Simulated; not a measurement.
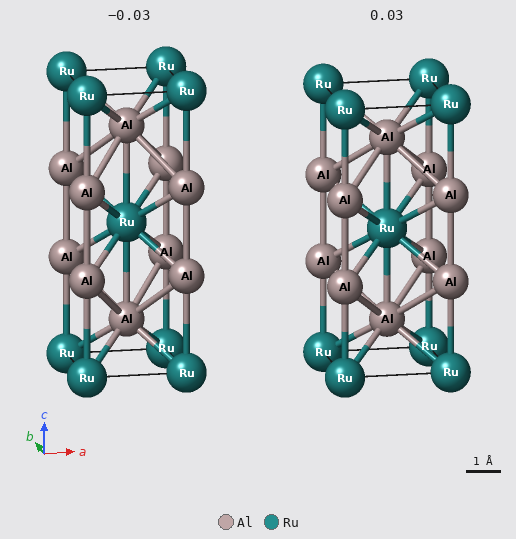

A crystal of Al2Ru (set up in I4/mmm), under biaxial strain in the a–b plane (c and atoms relaxed), with energies (extrapolated to zero smearing) counted from the relaxed crystal, which is the row at zero. The picture shows the first and the last member. A ball-and-stick model of the cell of the calculation, seen slightly off an axis.

Computed with an electronic-structure code: DFT PBEsol, scalar-relativistic, plane waves, PAW. Settings: plane-wave cutoff 420 eV; k-point mesh 12 × 12 × 4; occupations gaussian; smearing width 0.1 eV; no spin polarisation; force threshold 0.008 eV/Å.

| strain | energy (meV/atom) | a (Å) | c (Å) |
| --- | --- | --- | --- |
| −0.03 | 26.82 | 3.028 | 8.661 |
| −0.02 | 11.66 | 3.059 | 8.574 |
| −0.01 | ? | ? | ? |
| 0.0 | 0.00 | 3.121 | 8.423 |
| 0.01 | 2.86 | 3.153 | 8.356 |
| 0.02 | 10.89 | 3.184 | 8.293 |
| 0.03 | 23.71 | 3.215 | 8.237 |

One row is withheld. What does the calculation give there?

A parabola through three neighbouring rows (−0.03, −0.02, 0.0) gives, with Lagrange weights, (−0.3333)(26.82) + (1.0000)(11.66) + (0.3333)(0.00) = 2.72 meV/atom. The calculation gives 2.81 meV/atom (a = 3.090 Å, c = 8.495 Å). The estimate is 0.09 meV/atom too low. From the first member to the last: Al–Ru 2.972 → 2.791 Å, Al–Ru 2.536 → 2.633 Å, Al–Al 2.717 → 2.655 Å.

The whole series:

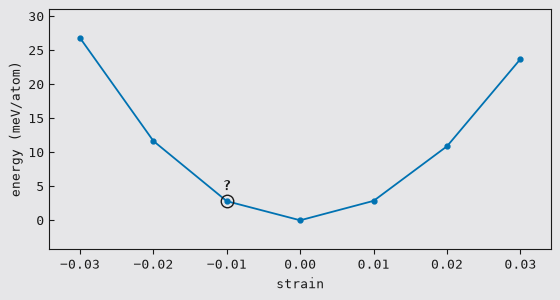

Whether another phase lies lower wasn't checked.

Wall times with 6 atoms in the input, where recorded: PBEsol single point, 11 s on one thread of Intel Xeon Platinum 8259CL (Skylake/Cascade Lake); PBEsol cell relaxation (6 runs), 42 to 58 s each on one thread of Arm Neoverse V2. Launch command: `dft run input.yaml --threads 1 --pin off --max-ram 2560MiB --backend cpu --events-out ev --progress --plain --runs-dir out`. This isn't a like-for-like benchmark. The hosts were shared, and the program was a development build.
